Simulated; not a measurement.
# SiF4: what the fields show

The calculation's input:

```
crystal:
  lattice:
    - [-5.7884259794, -5.7884259794, 5.7884259794]
    - [5.7884259794, 5.7884259794, 5.7884259794]
    - [-5.7884259794, 5.7884259794, -5.7884259794]
  atoms:
    - { symbol: Si, position: [0.5, 0.0, 0.5] }
    - { symbol: Si, position: [0.0, 0.0, 0.5] }
    - { symbol: Si, position: [0.5, 0.0, 0.0] }
    - { symbol: Si, position: [0.0, 0.0, 0.0] }
    - { symbol: Si, position: [0.5, 0.5, 0.5] }
    - { symbol: Si, position: [0.0, 0.5, 0.5] }
    - { symbol: Si, position: [0.5, 0.5, 0.0] }
    - { symbol: Si, position: [0.0, 0.5, 0.0] }
    - { symbol: F, position: [0.5, 0.0, 0.1573014534] }
    - { symbol: F, position: [0.0, 0.0, 0.1573014534] }
    - { symbol: F, position: [0.5, 0.0, 0.6573014534] }
    - { symbol: F, position: [0.0, 0.0, 0.6573014534] }
    - { symbol: F, position: [0.5, 0.5, 0.1573014534] }
    - { symbol: F, position: [0.0, 0.5, 0.1573014534] }
    - { symbol: F, position: [0.5, 0.5, 0.6573014534] }
    - { symbol: F, position: [0.0, 0.5, 0.6573014534] }
    - { symbol: F, position: [0.5, 0.1573014534, 0.5] }
    - { symbol: F, position: [0.0, 0.1573014534, 0.5] }
    - { symbol: F, position: [0.5, 0.1573014534, 0.0] }
    - { symbol: F, position: [0.0, 0.1573014534, 0.0] }
    - { symbol: F, position: [0.5, 0.6573014534, 0.5] }
    - { symbol: F, position: [0.0, 0.6573014534, 0.5] }
    - { symbol: F, position: [0.5, 0.6573014534, 0.0] }
    - { symbol: F, position: [0.0, 0.6573014534, 0.0] }
    - { symbol: F, position: [0.1573014534, 0.0, 0.5] }
    - { symbol: F, position: [0.6573014534, 0.0, 0.5] }
    - { symbol: F, position: [0.1573014534, 0.0, 0.0] }
    - { symbol: F, position: [0.6573014534, 0.0, 0.0] }
    - { symbol: F, position: [0.1573014534, 0.5, 0.5] }
    - { symbol: F, position: [0.6573014534, 0.5, 0.5] }
    - { symbol: F, position: [0.1573014534, 0.5, 0.0] }
    - { symbol: F, position: [0.6573014534, 0.5, 0.0] }
    - { symbol: F, position: [0.8426985466, 0.3426985466, 0.8426985466] }
    - { symbol: F, position: [0.3426985466, 0.3426985466, 0.8426985466] }
    - { symbol: F, position: [0.8426985466, 0.3426985466, 0.3426985466] }
    - { symbol: F, position: [0.3426985466, 0.3426985466, 0.3426985466] }
    - { symbol: F, position: [0.8426985466, 0.8426985466, 0.8426985466] }
    - { symbol: F, position: [0.3426985466, 0.8426985466, 0.8426985466] }
    - { symbol: F, position: [0.8426985466, 0.8426985466, 0.3426985466] }
    - { symbol: F, position: [0.3426985466, 0.8426985466, 0.3426985466] }
basis:
  ecutwfc: 420
  xc_grid: 2
kpoints:
  mp_grid: { grid: [2, 2, 2], shift: [0.5, 0.5, 0.5] }
hamiltonian:
  xc: pbe
scf:
  occupations: { method: gaussian, width: 0.01 }
output:
  forces: true
  stress: true
  eigenvalues: true
  write_density: true
  write_potential: true
  elf: true
  volumetric_format: npy
```

Command:

```sh
dft run input.yaml --threads 4 --pin off --max-ram 6144MiB --backend cpu --events-out ev --progress --plain --runs-dir out
```

Space group I-43m; a structure from a database of computed crystals, not necessarily the ambient phase.

Theory: DFT PBE, scalar-relativistic, plane waves, PAW.

The density is the valence pseudo-density of a PAW calculation; it isn't the true density close to the nuclei.

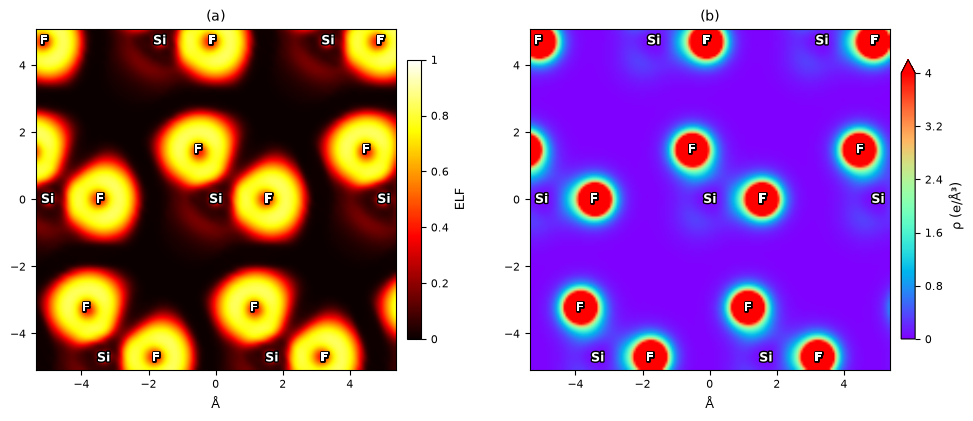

Figure 1. (a) ELF; (b) valence pseudo-density on the (001) plane of the calculation cell.

### Read the bonding off the picture.

The plane passes through Si and F nuclei.
Si–F (1.58 Å): the density is about 1.3 e/Å³ at the midpoint; the ELF peaks at about 0.80 between the atoms (a polar covalent bond).
The density dies away to nearly zero in the voids.
The ELF also peaks beside F, away from the bonds: lone-pair regions.

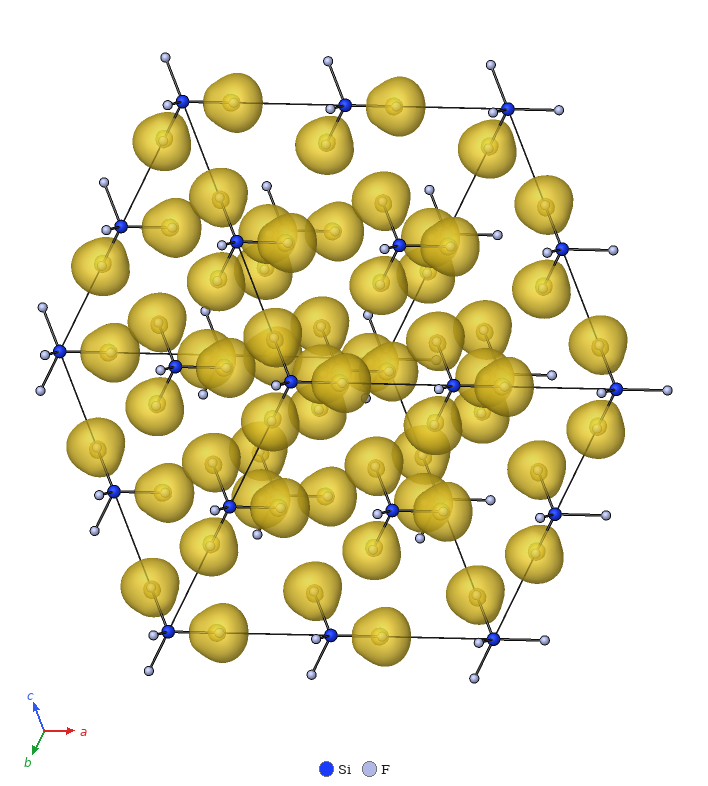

Figure 2. Isosurface of the ELF at 0.65 (yellow), seen at an oblique angle. Only the valence region is drawn (cores and ρ < 0.01 e/Å³ removed). Sticks mark near contacts.

### Describe the localisation domains.

The ELF exceeds this value in 32 regions on F in which the atom's valence shell and bonds are merged, counted in one cell of 40 atoms. Regions shared between cells count once.

### Does the calculation make it a metal, or give it a gap?

It is gapped, with a Kohn–Sham gap of 8.2 eV on the k-point mesh (the band edges may lie off the mesh, which would make the gap smaller).

A run of the PBE single point behind this (40 atoms in its input) took 7.3 s on 4 threads of Intel Xeon Platinum 8488C (Sapphire Rapids), with a peak memory of 1.6 GiB. The host was shared with other jobs. The program was a development build.
